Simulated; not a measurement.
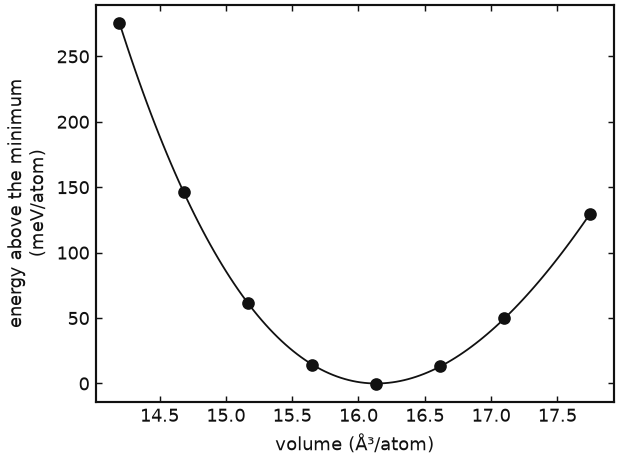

The figure shows the energy above the minimum against volume.

Method: third-order Birch-Murnaghan fit to density functional energies at scaled volumes of the given relaxed cell, shape and atoms relaxed at each volume; energies count from the fitted minimum; plane waves with PAW datasets, Γ-centred k mesh. Level: PBE, no spin polarisation.

For which of these solids was it computed?
A. W, Im-3m (No. 229)
B. SrZn₂As₂, P-3m1 (No. 164)
C. Si, C2/m (No. 12)

Answer. A, W: energy above the minimum from −0.1 meV/atom to 275.6 meV/atom, V0 16.13 Å³/atom, B0 304 GPa. The others give: SrZn₂As₂, energy above the minimum from 0.0 meV/atom to 70.1 meV/atom, V0 22.94 Å³/atom, B0 54 GPa; Si, energy above the minimum from 0.0 meV/atom to 95.0 meV/atom, V0 21.25 Å³/atom, B0 80 GPa.

For Si, limits of the calculation: a crossing between the sampled k points may be missed.

For SrZn₂As₂, limits of the calculation: a crossing between the sampled k points may be missed.

Cost: 24 of the runs behind this took 1.3 to 83 s of wall time each (median 48 s), on 1 to 4 threads of Arm Neoverse V2 or Intel Xeon Platinum 8488C (Sapphire Rapids). The hosts were shared with other jobs. The program was a development build.
